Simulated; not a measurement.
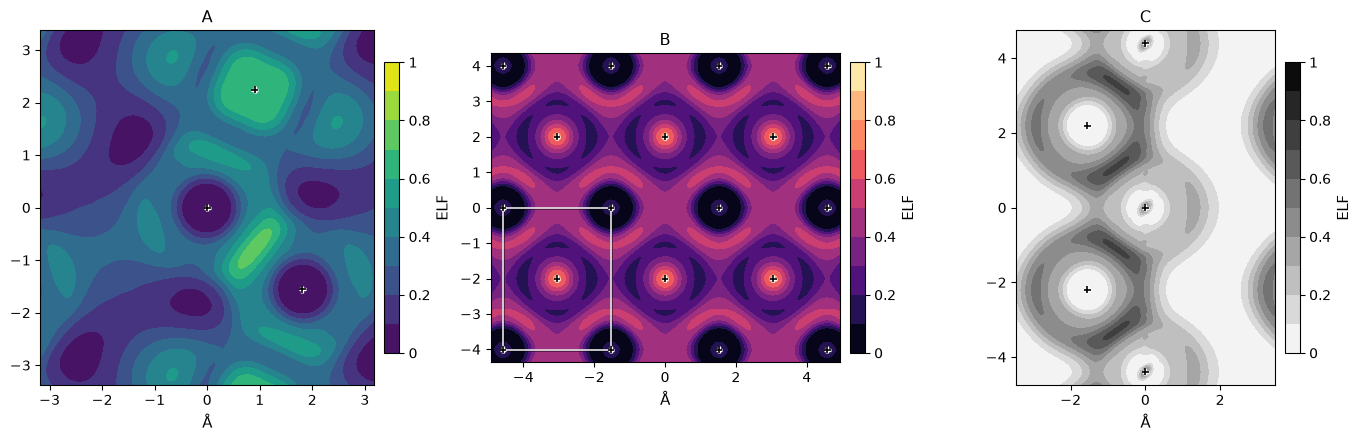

The ELF of 3 systems, each on a plane through atoms (crosses mark nuclei in the plane).

Theory: DFT PBE, scalar-relativistic, plane waves, PAW.

System 1: Ge2Pt, the (001) plane of the conventional cell. Space group Pnnm; computed pressure about 25 GPa in this cell.

```
Ge Pt
1.0
     5.65012    0.00000    0.00000
     0.00000    6.04771    0.00000
     0.00000    0.00000    2.75029
Ge Pt
4 2
Direct
  0.15997 0.62867 0.00000
  0.84003 0.37133 0.00000
  0.34003 0.12867 0.50000
  0.65997 0.87133 0.50000
  0.00000 0.00000 0.00000
  0.50000 0.50000 0.50000
```

System 2: GaSb, the (110) plane of the conventional cell. Space group F-43m.

```
CELL_PARAMETERS angstrom
6.21384 0.00000 0.00000
0.00000 0.00000 -6.21384
0.00000 6.21384 0.00000
ATOMIC_POSITIONS crystal
Ga 0.50000 0.50000 0.00000
Ga 0.00000 0.50000 0.50000
Ga 0.00000 0.00000 0.00000
Ga 0.50000 0.00000 0.50000
Sb 0.75000 0.75000 0.25000
Sb 0.25000 0.75000 0.75000
Sb 0.25000 0.25000 0.25000
Sb 0.75000 0.25000 0.75000
```

System 3: AlNi, the (101̄) plane of the conventional cell. Space group P4/mmm; a cell that goes back to a database of computed crystals (as listed there, or changed since), not necessarily the ambient phase; computed without spin polarisation.

Which map belongs to which system?

Panel A is system 1, Ge2Pt: the plane holds Ge and Pt. Ge–Ge (2.39 Å): the ELF peaks at about 0.75 between the atoms. Panel B is system 3, AlNi: the plane holds Al and Ni. Al–Ni (2.52 Å): the ELF is about 0.40 at the midpoint. Panel C is system 2, GaSb: the plane holds Ga and Sb. Ga–Sb (2.69 Å): the ELF peaks at about 0.70 between the atoms.

Timing: 3 timed runs behind this (inputs of 2 to 6 atoms) took 9.5 to 96 s of wall time each, on 1 to 2 threads of various AMD EPYC and Intel Xeon processors. Of these: PBE cell relaxation, 9.5 s on 2 threads; PBE single point, 19 s on one thread. Launch command of the longest: `dft run input.yaml --threads 1 --pin off --max-ram 2560MiB --backend cpu --events-out ev --progress --plain --runs-dir out`. Each time covers all that its run computed. The hosts were shared, so the times are rough. The program was a development build.
